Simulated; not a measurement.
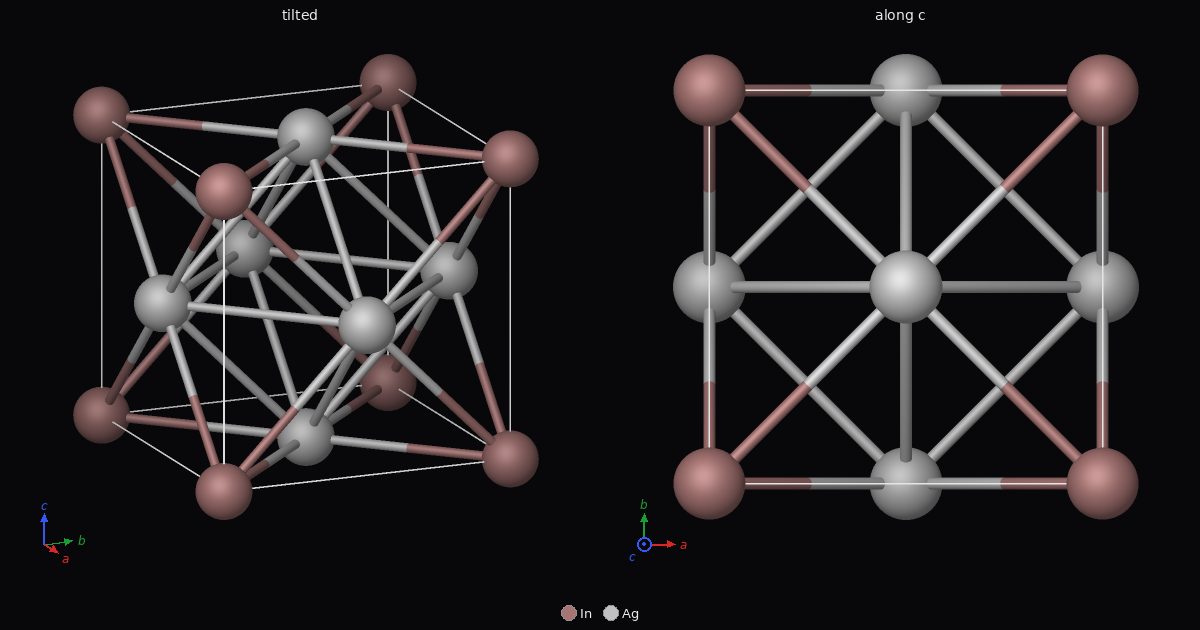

View slightly off an axis and along the c axis, drawn as a ball-and-stick model. Atoms at the boundary of the conventional unit cell (the box) are drawn once for each face, edge or corner they touch. Cell: a = 4.23 Å, b = 4.23 Å, c = 4.23 Å, α = 90.00°, β = 90.00°, γ = 90.00°.

The cell started as a structure as deposited in the Crystallography Open Database. Earlier steps of the study may have refined or changed the cell and positions. A calculation with the program used it as input.

Q: Summary of the structure:

A: Formula: InAg$_{3}$. It belongs to space group Pm-3m (No. 221) and has a primitive cubic lattice. Structure type: Cu₃Au (L1₂) type. The cell has 4 atoms, namely 1 In, 3 Ag. Each In atom has twelve Ag in a cuboctahedral arrangement at about 3.0 Å around it. The coordination shell of Ag holds eight Ag and four In in a cuboctahedral arrangement (about 3.0 Å to Ag, 3.0 Å to In). The bonds build a three-dimensional framework.

Electronic-structure method: unnamed code, DFT PBE, scalar-relativistic, plane waves, PAW. Parameters: wavefunction cutoff 420 eV, a 10×10×10 sampling of the Brillouin zone, Gaussian smearing of 0.1 eV, no spin polarisation.

Q: What is the band gap, if any?

A: No gap: in this calculation bands cross the Fermi level.

Q: What net charge does each kind of atom have (Bader)?

A: In +0.44 e; Ag -0.15 e.

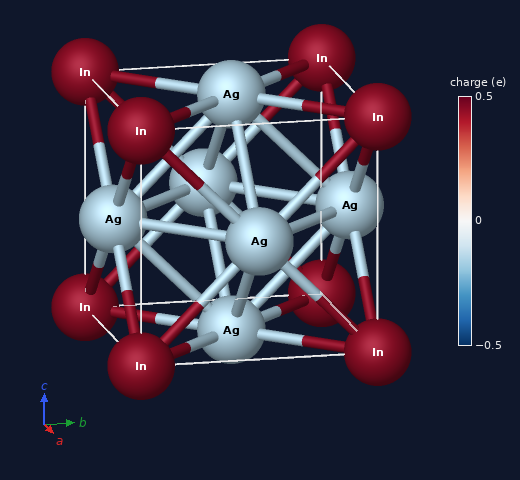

The atoms coloured by those charges. The run's cell of 4 atoms is drawn.

Q: Is the structure in equilibrium?

A: Yes. All forces vanish to within 0.01 eV/Å. The pressure is 0.0 GPa, close to zero.

Timing: the PBE single point behind this (4 atoms in its input) took 32 s on one thread (processor not recorded). The program was a development build.
